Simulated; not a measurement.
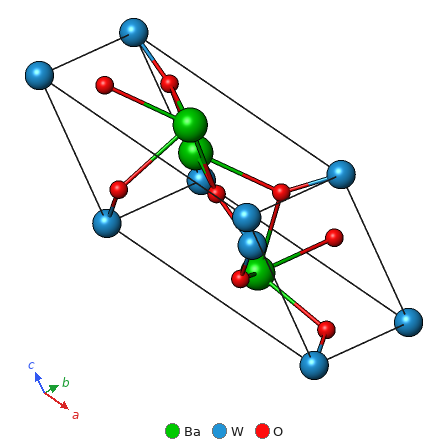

System: BaWO₄, space group I4_1/a (No. 88). The picture shows the cell.

Starting cell:
```yaml
crystal:
  lattice:
    - [-2.80260, 2.80260, 6.27843]
    - [2.80260, -2.80260, 6.27843]
    - [2.80260, 2.80260, -6.27843]
  atoms:
    - { symbol: Ba, position: [0.25000, 0.75000, 0.50000] }
    - { symbol: Ba, position: [0.50000, 0.50000, 0.00000] }
    - { symbol: W, position: [0.75000, 0.25000, 0.50000] }
    - { symbol: W, position: [0.00000, 0.00000, 0.00000] }
    - { symbol: O, position: [0.15175, 0.04898, 0.35967] }
    - { symbol: O, position: [0.68931, 0.79208, 0.64033] }
    - { symbol: O, position: [0.06069, 0.45792, 0.85967] }
    - { symbol: O, position: [0.54208, 0.40175, 0.60277] }
    - { symbol: O, position: [0.20792, 0.84825, 0.89723] }
    - { symbol: O, position: [0.95102, 0.31069, 0.10277] }
    - { symbol: O, position: [0.79898, 0.93931, 0.39723] }
    - { symbol: O, position: [0.59825, 0.20102, 0.14033] }
```

Method: Born effective charges by linear response at the zone centre, in units of the proton charge, Cartesian axes of the given cell; DFT, PBEsol, plane waves, PAW. Level: PBEsol, no spin polarisation.

| setting | value |
| --- | --- |
| periodic directions | 3 |
| potentials | PAW |
| wave cutoff | 420 eV |
| k mesh | 6×6×6 |

What does the calculation give for the mean Born effective charge of each atom? The cases: Ba 1; Ba 2; W 1; W 2; O 1; O 2; O 3; O 4; O 5; O 6; O 7; O 8.

W 1 and W 2 share the largest size, 3.97 e, and the charges add up to 0.00 e. O 1, O 2, O 3, O 4, O 5, O 6, O 7 and O 8 are equally anisotropic; for O 1: its diagonal components run from −2.11 to −1.39 e. The Born charge xx, in e, is 3.088 for Ba 1, 3.088 for Ba 2, 3.910 for W 1, 3.910 for W 2, −1.391 for O 1, −1.391 for O 2, −1.391 for O 3, −2.108 for O 4, −2.108 for O 5, −2.108 for O 6, −2.108 for O 7 and −1.391 for O 8. The Born charge zz, in e, is 3.005 for Ba 1, 3.005 for Ba 2, 4.094 for W 1, 4.094 for W 2, −1.775 for O 1, −1.775 for O 2, −1.775 for O 3, −1.775 for O 4, −1.775 for O 5, −1.775 for O 6, −1.775 for O 7 and −1.775 for O 8.

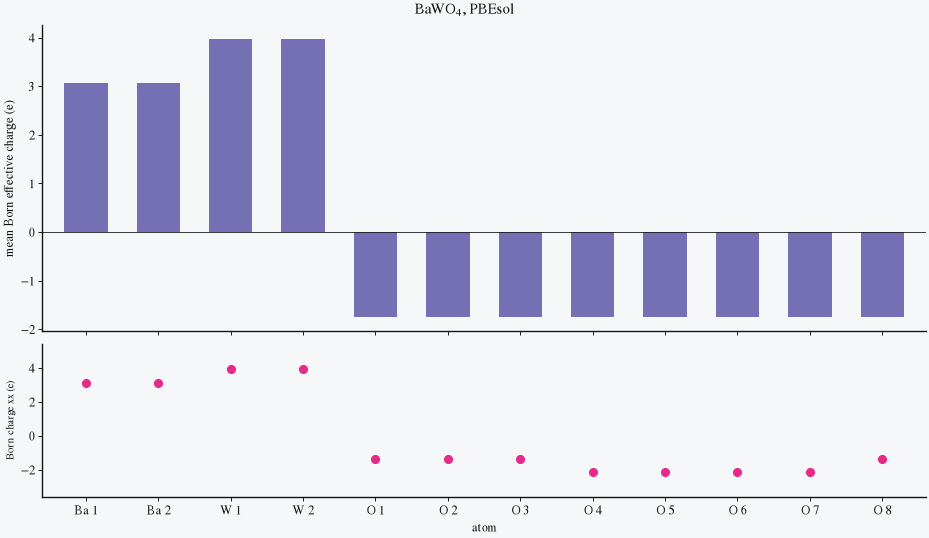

The PBEsol phonon run behind this took 7.3 min of wall time on 4 threads of AMD EPYC 9R45 (Zen 5), with a peak memory of 4.9 GiB. Launch command: `dft run input.yaml --threads 4 --pin off --max-ram 7372MiB --backend cpu --events-out ev --progress --plain --runs-dir out`. The host was shared with other jobs. The program was a development build.
